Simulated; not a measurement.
## Geometry relaxation, with input and output: BN (part 2 of 2)

BN (slab, 36 atoms in the cell); DFT PBE+D3(BJ), scalar-relativistic, plane waves, PAW, no spin polarisation; cutoff 420 eV, 3×3×1 k-mesh, Gaussian smearing of 0.05 eV. The structure derives from an entry of the Crystallography Open Database. The input holds or restrains some coordinates. It belongs to a series of runs on one base structure; here: clean slab, lower planes held.

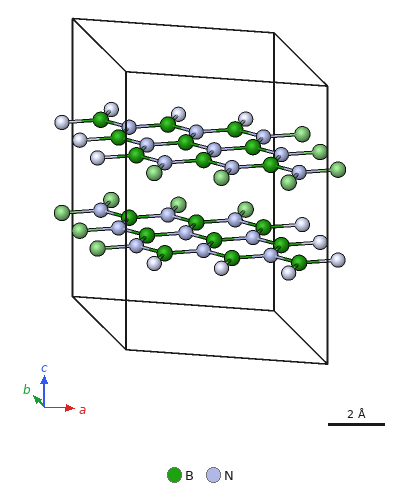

The geometry at step 2 of the log (ball-and-stick view of the cell of the calculation, with the vacuum cut short, seen slightly off an axis; neighbours outside the cell are drawn fainter).

The program's output, continued
```
--- Forces (eV/Å), atoms counted from 1 ---
  atom   1  B     -0.00000000    -0.00000000     0.02367365
  atom   2  B     -0.00000000    -0.00000000     0.02367365
  atom   3  B      0.00000000    -0.00000000     0.02367365
  atom   4  B     -0.00000000    -0.00000000     0.02367365
  atom   5  B     -0.00000000    -0.00000000     0.02367365
  atom   6  B     -0.00000000    -0.00000000     0.02367365
  atom   7  B      0.00000000    -0.00000000     0.02367365
  atom   8  B     -0.00000000    -0.00000000     0.02367365
  atom   9  B      0.00000000    -0.00000000     0.02367365
  atom  10  N      0.00000000     0.00000000    -0.01833829
  atom  11  N      0.00000000     0.00000000    -0.01833829
  atom  12  N      0.00000000     0.00000000    -0.01833829
  atom  13  N     -0.00000000     0.00000000    -0.01833829
  atom  14  N     -0.00000000     0.00000000    -0.01833829
  atom  15  N     -0.00000000     0.00000000    -0.01833829
  atom  16  N     -0.00000000     0.00000000    -0.01833829
  atom  17  N      0.00000000     0.00000000    -0.01833829
  atom  18  N      0.00000000     0.00000000    -0.01833829
  atom  19  B     -0.00000000     0.00000000     0.01115297
  atom  20  B     -0.00000000     0.00000000     0.01115297
  atom  21  B      0.00000000     0.00000000     0.01115297
  atom  22  B      0.00000000     0.00000000     0.01115297
  atom  23  B     -0.00000000     0.00000000     0.01115297
  atom  24  B      0.00000000     0.00000000     0.01115297
  atom  25  B      0.00000000     0.00000000     0.01115297
  atom  26  B      0.00000000     0.00000000     0.01115297
  atom  27  B     -0.00000000     0.00000000     0.01115297
  atom  28  N     -0.00000000    -0.00000000    -0.01662226
  atom  29  N     -0.00000000    -0.00000000    -0.01662226
  atom  30  N     -0.00000000    -0.00000000    -0.01662226
  atom  31  N     -0.00000000    -0.00000000    -0.01662226
  atom  32  N     -0.00000000    -0.00000000    -0.01662226
  atom  33  N      0.00000000    -0.00000000    -0.01662226
  atom  34  N     -0.00000000    -0.00000000    -0.01662226
  atom  35  N      0.00000000    -0.00000000    -0.01662226
  atom  36  N     -0.00000000    -0.00000000    -0.01662226
  max |Σ_I F_I| component: 1.21e-3 eV/Å
--- Band table (eV) ---
  k-point 0: bands = ["-19.9105", "-19.7804", "-17.9539", "-17.9539", "-17.9539", "-17.9539", "-17.9539", "-17.9539", "-17.8609", "-17.8609", "-17.8609", "-17.8609", "-17.8609", "-17.8609", "-16.1955", "-16.1955", "-16.1846", "-16.1846", "-10.1253", "-10.1253", "-10.0537", "-10.0537", "-9.3610", "-9.3610", "-9.3501", "-9.3501", "-9.0820", "-9.0820", "-9.0820", "-9.0820", "-9.0820", "-9.0820", "-9.0459", "-9.0459", "-9.0459", "-9.0459", "-9.0459", "-9.0459", "-7.9055", "-6.9373", "-5.7876", "-5.7876", "-5.7876", "-5.7876", "-5.7876", "-5.7876", "-5.7592", "-5.7592", "-5.7592", "-5.7592", "-5.7592", "-5.7592", "-5.1740", "-5.1740", "-5.1740", "-5.1740", "-5.1740", "-5.1740", "-4.3835", "-4.3835", "-4.3835", "-4.3835", "-4.3835", "-4.3835", "-3.5422", "-3.5422", "-3.5236", "-3.5236", "-2.2247", "-2.2247", "-2.2137", "-2.2137", "2.5008", "2.5008", "2.5118", "2.5118", "2.5913", "3.1088", "3.8717", "4.7014", "4.7014", "4.7014", "4.7014", "4.7014", "4.7014", "5.0553", "5.0553", "5.0553", "5.0553", "5.0553", "5.0553", "5.1545", "5.2164", "5.8747", "5.8747", "5.8747", "5.8747", "5.8747", "5.8747", "6.7755", "6.7755", "6.7755", "6.7755", "6.7755", "6.7755", "7.1698", "7.3065", "7.3065"]
  k-point 1: bands = ["-19.6725", "-19.5460", "-18.9837", "-18.8686", "-18.3393", "-18.3393", "-18.2365", "-18.2365", "-17.2730", "-17.2730", "-17.2007", "-17.2007", "-16.9660", "-16.9152", "-16.5401", "-16.5401", "-16.5002", "-16.5002", "-10.8186", "-10.7838", "-10.3519", "-10.3519", "-10.3146", "-10.3146", "-10.0049", "-10.0049", "-9.9691", "-9.9691", "-8.3173", "-8.3173", "-8.2858", "-8.2858", "-7.9751", "-7.9751", "-7.9513", "-7.9513", "-7.5815", "-6.7418", "-6.7418", "-6.7245", "-6.7102", "-6.7102", "-6.6897", "-6.6289", "-6.5747", "-6.2778", "-6.2481", "-5.9732", "-5.9732", "-5.9452", "-5.9452", "-5.7248", "-5.7240", "-5.7240", "-4.9206", "-4.8950", "-4.8864", "-4.8864", "-4.4985", "-4.4820", "-4.1609", "-4.1609", "-3.9828", "-3.9615", "-3.6581", "-3.4890", "-3.4890", "-3.0990", "-2.9669", "-2.9669", "-2.5354", "-2.5354", "2.6642", "2.7292", "2.7292", "2.9986", "3.0368", "3.0368", "3.2673", "3.4888", "3.5769", "3.5769", "4.0084", "4.0084", "4.1383", "4.2686", "4.5643", "5.2546", "5.2546", "5.3010", "5.3010", "5.4160", "5.5343", "5.5663", "5.7509", "5.7509", "6.2280", "6.5458", "6.5651", "6.5651", "6.6355", "6.6355", "7.2681", "7.2681", "7.3085", "7.3850", "7.5985", "7.6756"]
  k-point 2: bands = ["-19.2083", "-19.2083", "-19.2083", "-19.0893", "-19.0893", "-19.0893", "-17.3987", "-17.3987", "-17.3987", "-17.3189", "-17.3189", "-17.3189", "-16.6702", "-16.6702", "-16.6702", "-16.6389", "-16.6389", "-16.6389", "-10.9467", "-10.9467", "-10.9467", "-10.9137", "-10.9137", "-10.9137", "-9.2532", "-9.2532", "-9.2532", "-9.2410", "-9.2410", "-9.2410", "-7.4554", "-7.4554", "-7.4554", "-7.4285", "-7.4285", "-7.4285", "-7.0091", "-7.0091", "-7.0091", "-6.9764", "-6.9764", "-6.9764", "-6.9480", "-6.9480", "-6.9480", "-6.0562", "-6.0562", "-6.0562", "-5.8820", "-5.8820", "-5.8820", "-5.8580", "-5.8580", "-5.8580", "-4.8457", "-4.8457", "-4.8457", "-4.8231", "-4.8231", "-4.8231", "-4.3611", "-4.3611", "-4.3611", "-3.6513", "-3.6513", "-3.6513", "-3.1629", "-3.1629", "-3.1629", "-2.7264", "-2.7264", "-2.7264", "2.3730", "2.3730", "2.3730", "2.9235", "2.9235", "2.9235", "3.7779", "3.7779", "3.7779", "4.1849", "4.1849", "4.1849", "4.2240", "4.2240", "4.2240", "4.4047", "4.4047", "4.4047", "5.0478", "5.0478", "5.0478", "6.1256", "6.1256", "6.1256", "6.2543", "6.2543", "6.2543", "7.1245", "7.1245", "7.1245", "7.6015", "7.6015", "7.6015", "7.8064", "7.8064", "7.8064"]
--- Relaxed structure (2 steps of the walk, 2 accepted, 0 SCFs on fresh bases) ---
  F+E_penalty+E_count = -9767.31097049 eV   max|allowed force component| = 1.662e-2 eV/Å
  atoms:
    - { symbol: B, position: [0.2222222222222222, 0.11111111111111113, 0.4143269265] }
    - { symbol: B, position: [0.22222222222222224, 0.4444444444444445, 0.4143269265] }
    - { symbol: B, position: [0.22222222222222218, 0.7777777777777778, 0.4143269265] }
    - { symbol: B, position: [0.5555555555555557, 0.11111111111111113, 0.4143269265] }
    - { symbol: B, position: [0.5555555555555557, 0.4444444444444445, 0.4143269265] }
    - { symbol: B, position: [0.5555555555555556, 0.7777777777777778, 0.4143269265] }
    - { symbol: B, position: [0.888888888888889, 0.11111111111111113, 0.4143269265] }
    - { symbol: B, position: [0.8888888888888888, 0.4444444444444445, 0.4143269265] }
    - { symbol: B, position: [0.8888888888888888, 0.7777777777777778, 0.4143269265] }
    - { symbol: N, position: [0.11111111111111113, 0.22222222222222224, 0.4143269265] }
    - { symbol: N, position: [0.11111111111111108, 0.5555555555555556, 0.4143269265] }
    - { symbol: N, position: [0.11111111111111105, 0.8888888888888887, 0.4143269265] }
    - { symbol: N, position: [0.4444444444444444, 0.22222222222222224, 0.4143269265] }
    - { symbol: N, position: [0.4444444444444444, 0.5555555555555556, 0.4143269265] }
    - { symbol: N, position: [0.44444444444444436, 0.8888888888888887, 0.4143269265] }
    - { symbol: N, position: [0.777777777777778, 0.22222222222222224, 0.4143269265] }
    - { symbol: N, position: [0.7777777777777779, 0.5555555555555556, 0.4143269265] }
    - { symbol: N, position: [0.7777777777777779, 0.8888888888888887, 0.4143269265] }
    - { symbol: B, position: [0.11111111111111113, 0.22222222222222224, 0.5891576235948864] }
    - { symbol: B, position: [0.11111111111111108, 0.5555555555555556, 0.5891576235948864] }
    - { symbol: B, position: [0.11111111111111105, 0.8888888888888887, 0.5891576235948864] }
    - { symbol: B, position: [0.4444444444444444, 0.22222222222222224, 0.5891576235948864] }
    - { symbol: B, position: [0.4444444444444444, 0.5555555555555556, 0.5891576235948864] }
    - { symbol: B, position: [0.44444444444444436, 0.8888888888888887, 0.5891576235948864] }
    - { symbol: B, position: [0.777777777777778, 0.22222222222222224, 0.5891576235948864] }
    - { symbol: B, position: [0.7777777777777779, 0.5555555555555556, 0.5891576235948864] }
    - { symbol: B, position: [0.7777777777777779, 0.8888888888888887, 0.5891576235948864] }
    - { symbol: N, position: [0.2222222222222222, 0.11111111111111113, 0.5892828333895473] }
    - { symbol: N, position: [0.22222222222222224, 0.4444444444444445, 0.5892828333895473] }
    - { symbol: N, position: [0.22222222222222218, 0.7777777777777778, 0.5892828333895473] }
    - { symbol: N, position: [0.5555555555555557, 0.11111111111111113, 0.5892828333895473] }
    - { symbol: N, position: [0.5555555555555557, 0.4444444444444445, 0.5892828333895473] }
    - { symbol: N, position: [0.5555555555555556, 0.7777777777777778, 0.5892828333895473] }
    - { symbol: N, position: [0.888888888888889, 0.11111111111111113, 0.5892828333895473] }
    - { symbol: N, position: [0.8888888888888888, 0.4444444444444445, 0.5892828333895473] }
    - { symbol: N, position: [0.8888888888888888, 0.7777777777777778, 0.5892828333895473] }
```

Trajectory as extended XYZ (Å, eV, eV/Å), 2 frames, from step=1 to step=2
```
36
Lattice="7.5193 0.0000 0.0000 -3.7597 6.5119 0.0000 0.0000 0.0000 19.3084" Properties=species:S:1:pos:R:3:forces:R:3 step=1 energy=-9767.30858
B     1.2532    0.7235    8.0000    0.0000   0.0000   0.0173
B     0.0000    2.8942    8.0000    0.0000   0.0000   0.0173
B    -1.2532    5.0648    8.0000    0.0000   0.0000   0.0173
B     3.7597    0.7235    8.0000    0.0000   0.0000   0.0173
B     2.5064    2.8942    8.0000    0.0000   0.0000   0.0173
B     1.2532    5.0648    8.0000    0.0000   0.0000   0.0173
B     6.2661    0.7235    8.0000    0.0000   0.0000   0.0173
B     5.0129    2.8942    8.0000    0.0000   0.0000   0.0173
B     3.7597    5.0648    8.0000    0.0000   0.0000   0.0173
N     0.0000    1.4471    8.0000    0.0000   0.0000  -0.0310
N    -1.2532    3.6177    8.0000    0.0000   0.0000  -0.0310
N    -2.5064    5.7884    8.0000    0.0000   0.0000  -0.0310
N     2.5064    1.4471    8.0000    0.0000   0.0000  -0.0310
N     1.2532    3.6177    8.0000    0.0000   0.0000  -0.0310
N     0.0000    5.7884    8.0000    0.0000   0.0000  -0.0310
N     5.0129    1.4471    8.0000    0.0000   0.0000  -0.0310
N     3.7597    3.6177    8.0000    0.0000   0.0000  -0.0310
N     2.5064    5.7884    8.0000    0.0000   0.0000  -0.0310
B     0.0000    1.4471   11.3084    0.0000   0.0000  -0.0172
B    -1.2532    3.6177   11.3084    0.0000   0.0000  -0.0172
B    -2.5064    5.7884   11.3084    0.0000   0.0000  -0.0172
B     2.5064    1.4471   11.3084    0.0000   0.0000  -0.0172
B     1.2532    3.6177   11.3084    0.0000   0.0000  -0.0172
B     0.0000    5.7884   11.3084    0.0000   0.0000  -0.0172
B     5.0129    1.4471   11.3084    0.0000   0.0000  -0.0172
B     3.7597    3.6177   11.3084    0.0000   0.0000  -0.0172
B     2.5064    5.7884   11.3084    0.0000   0.0000  -0.0172
N     1.2532    0.7235   11.3084    0.0000   0.0000   0.0309
N     0.0000    2.8942   11.3084    0.0000   0.0000   0.0309
N    -1.2532    5.0648   11.3084    0.0000   0.0000   0.0309
N     3.7597    0.7235   11.3084    0.0000   0.0000   0.0309
N     2.5064    2.8942   11.3084    0.0000   0.0000   0.0309
N     1.2532    5.0648   11.3084    0.0000   0.0000   0.0309
N     6.2661    0.7235   11.3084    0.0000   0.0000   0.0309
N     5.0129    2.8942   11.3084    0.0000   0.0000   0.0309
N     3.7597    5.0648   11.3084    0.0000   0.0000   0.0309
36
Lattice="7.5193 0.0000 0.0000 -3.7597 6.5119 0.0000 0.0000 0.0000 19.3084" Properties=species:S:1:pos:R:3:forces:R:3 step=2 energy=-9767.31097
B     1.2532    0.7235    8.0000    0.0000   0.0000   0.0237
B     0.0000    2.8942    8.0000    0.0000   0.0000   0.0237
B    -1.2532    5.0648    8.0000    0.0000   0.0000   0.0237
B     3.7597    0.7235    8.0000    0.0000   0.0000   0.0237
B     2.5064    2.8942    8.0000    0.0000   0.0000   0.0237
B     1.2532    5.0648    8.0000    0.0000   0.0000   0.0237
B     6.2661    0.7235    8.0000    0.0000   0.0000   0.0237
B     5.0129    2.8942    8.0000    0.0000   0.0000   0.0237
B     3.7597    5.0648    8.0000    0.0000   0.0000   0.0237
N     0.0000    1.4471    8.0000    0.0000   0.0000  -0.0183
N    -1.2532    3.6177    8.0000    0.0000   0.0000  -0.0183
N    -2.5064    5.7884    8.0000    0.0000   0.0000  -0.0183
N     2.5064    1.4471    8.0000    0.0000   0.0000  -0.0183
N     1.2532    3.6177    8.0000    0.0000   0.0000  -0.0183
N     0.0000    5.7884    8.0000    0.0000   0.0000  -0.0183
N     5.0129    1.4471    8.0000    0.0000   0.0000  -0.0183
N     3.7597    3.6177    8.0000    0.0000   0.0000  -0.0183
N     2.5064    5.7884    8.0000    0.0000   0.0000  -0.0183
B     0.0000    1.4471   11.3757    0.0000   0.0000   0.0112
B    -1.2532    3.6177   11.3757    0.0000   0.0000   0.0112
B    -2.5064    5.7884   11.3757    0.0000   0.0000   0.0112
B     2.5064    1.4471   11.3757    0.0000   0.0000   0.0112
B     1.2532    3.6177   11.3757    0.0000   0.0000   0.0112
B     0.0000    5.7884   11.3757    0.0000   0.0000   0.0112
B     5.0129    1.4471   11.3757    0.0000   0.0000   0.0112
B     3.7597    3.6177   11.3757    0.0000   0.0000   0.0112
B     2.5064    5.7884   11.3757    0.0000   0.0000   0.0112
N     1.2532    0.7235   11.3781    0.0000   0.0000  -0.0166
N     0.0000    2.8942   11.3781    0.0000   0.0000  -0.0166
N    -1.2532    5.0648   11.3781    0.0000   0.0000  -0.0166
N     3.7597    0.7235   11.3781    0.0000   0.0000  -0.0166
N     2.5064    2.8942   11.3781    0.0000   0.0000  -0.0166
N     1.2532    5.0648   11.3781    0.0000   0.0000  -0.0166
N     6.2661    0.7235   11.3781    0.0000   0.0000  -0.0166
N     5.0129    2.8942   11.3781    0.0000   0.0000  -0.0166
N     3.7597    5.0648   11.3781    0.0000   0.0000  -0.0166
```

Results in brief

```tsv
quantity	value
outcome	converged under the restraints of the input
electrons treated	144
free energy	−9767.3110 eV
vacuum level above the Fermi level, top face	3.57 eV
vacuum level above the Fermi level, bottom face	3.55 eV
Fermi energy	0.079 eV
gap on the k-point mesh	4.59 eV
final volume	945.44 Å³
vacuum level above the Fermi level (upper face)	3.57 eV
largest force (length of the vector) at the end, held atoms and coordinates included	0.024 eV/Å
hardware	4 threads of Arm Neoverse V1, 24 GiB of memory available, shared host
wall time	20 s (CPU time 76 s)
peak memory	1.6 GiB
```
